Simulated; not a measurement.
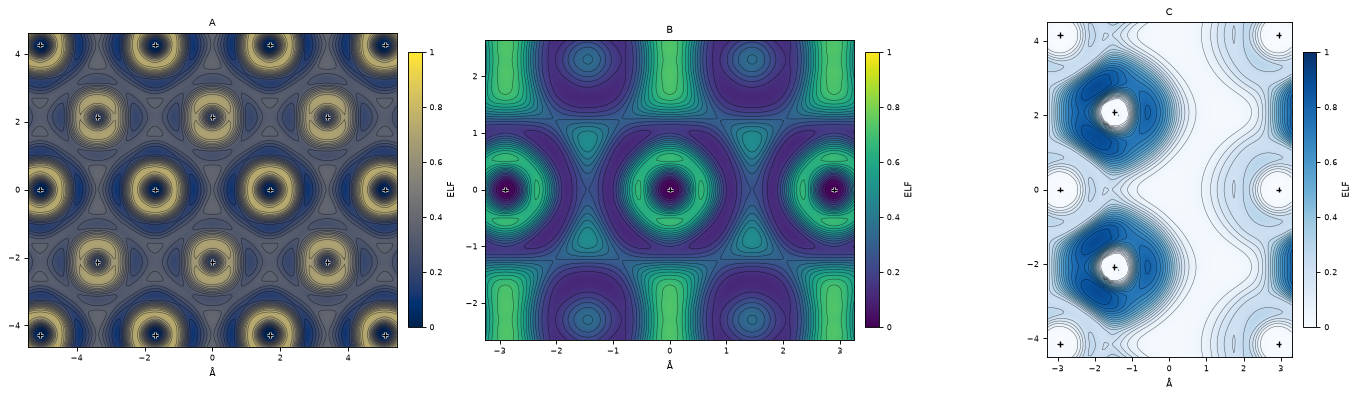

The ELF of 3 systems, each on a plane through atoms (crosses mark nuclei in the plane).

All numbers below come from an electronic-structure code, DFT PBEsol, scalar-relativistic, plane waves, PAW.

System 1: TaRu, the (110) plane of the conventional cell. Space group P4/mmm; computed without spin polarisation.

```
Ta Ru
1.0
     3.02346    0.00000    0.00000
     0.00000    3.02346    0.00000
     0.00000    0.00000    3.38723
Ta Ru
1 1
Direct
  0.50000 0.50000 0.50000
  0.00000 0.00000 0.00000
```

System 2: InP, the (110) plane of the conventional cell. Space group F-43m.

```
CELL_PARAMETERS angstrom
5.87818 0.00000 0.00000
0.00000 0.00000 -5.87818
0.00000 5.87818 0.00000
ATOMIC_POSITIONS crystal
In 0.50000 0.50000 0.00000
In 0.00000 0.50000 0.50000
In 0.00000 0.00000 0.00000
In 0.50000 0.00000 0.50000
P 0.25000 0.75000 0.25000
P 0.75000 0.75000 0.75000
P 0.75000 0.25000 0.25000
P 0.25000 0.25000 0.75000
```

System 3: Ti, the (100) plane of the conventional cell. Space group P6₃/mmc; computed without spin polarisation.

Question: Which map belongs to which system?

Answer: Panel A is system 1, TaRu: the plane holds Ta and Ru. Ta–Ru (2.73 Å): the ELF is about 0.30 at the midpoint. Panel B is system 3, Ti: the plane holds Ti. Ti–Ti (2.90 Å): the ELF is about 0.25 at the midpoint: no localised pair shows between them. Panel C is system 2, InP: the plane holds In and P. In–P (2.55 Å): the ELF peaks at about 0.90 in the valence shell of P, 0.9 Å from its nucleus, and is about 0.55 at the midpoint.

Timing: 3 timed runs behind this (PBEsol cell relaxation; inputs of 2 atoms) needed 16 to 51 s of wall time each, on 1 to 2 threads of AMD EPYC 7571 or Arm Neoverse V1. Launch command of the longest: `dft run input.yaml --threads 1 --pin off --max-ram 2560MiB --backend cpu --events-out ev --progress --plain --runs-dir out`. The hosts were shared with other jobs. The program was a development build.
